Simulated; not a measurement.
System: W₃N₄, space group Pm-3m (No. 221).

Structure:
```yaml
crystal:
  lattice:
    - [4.17990, 0.00000, 0.00000]
    - [0.00000, 4.17990, 0.00000]
    - [0.00000, 0.00000, 4.17990]
  atoms:
    - { symbol: W, position: [0.50000, 0.50000, 0.00000] }
    - { symbol: W, position: [0.00000, 0.50000, 0.50000] }
    - { symbol: W, position: [0.50000, 0.00000, 0.50000] }
    - { symbol: N, position: [0.50000, 0.50000, 0.50000] }
    - { symbol: N, position: [0.50000, 0.00000, 0.00000] }
    - { symbol: N, position: [0.00000, 0.50000, 0.00000] }
    - { symbol: N, position: [0.00000, 0.00000, 0.50000] }
```

Method: volume, enthalpy and cell of a crystal along a series of hydrostatic pressures at zero temperature, keeping its symmetry; changes are against the given cell; the k mesh follows the cell and the gap; plane waves with PAW datasets, Γ-centred k mesh; energies extrapolated to zero smearing. Level: PBEsol, no spin polarisation.

wave cutoff 420 eV; occupations Gaussian; k mesh at zero pressure 8×8×8; smearing width at zero pressure 0.1 eV.

The change of b equals the change of a; the change of c equals the change of a.

Predict the volume change, change of a and enthalpy change against applied pressure. The applied pressure takes the values −3, 0, 3, 8, 15, 30 GPa.

The volume change falls from 0.82 % at applied pressure −3 GPa to −6.67 % at 30 GPa. The change of a falls from 0.27 % at applied pressure −3 GPa to −2.27 % at 30 GPa. The enthalpy change rises from −0.20 eV/atom at applied pressure −3 GPa to 1.88 eV/atom at 30 GPa. The solid is metallic at every point.

```csv
applied pressure (GPa),volume change (%),change of a (%),enthalpy change (eV/atom)
-3,0.82,0.27,-0.20
0,0.00,0.00,0.00
3,-0.80,-0.27,0.19
8,-2.02,-0.68,0.52
15,-3.62,-1.22,0.96
30,-6.67,-2.27,1.88
```

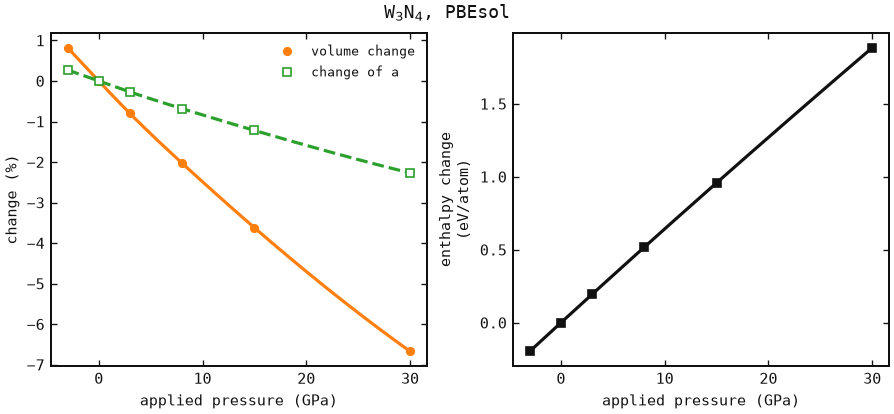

Run times: 6 timed runs behind this (inputs of 7 atoms) took 9.3 to 24 s of wall time each (median 12 s), on 2 threads of Arm Neoverse V1 or Intel Xeon Platinum 8375C (Ice Lake). Of these: PBEsol cell relaxation, 14 s. Launch command of the longest: `dft run input.yaml --threads 2 --pin off --max-ram 5120MiB --backend cpu --events-out ev --progress --plain --runs-dir out`. The hosts were shared, and the program was a development build.
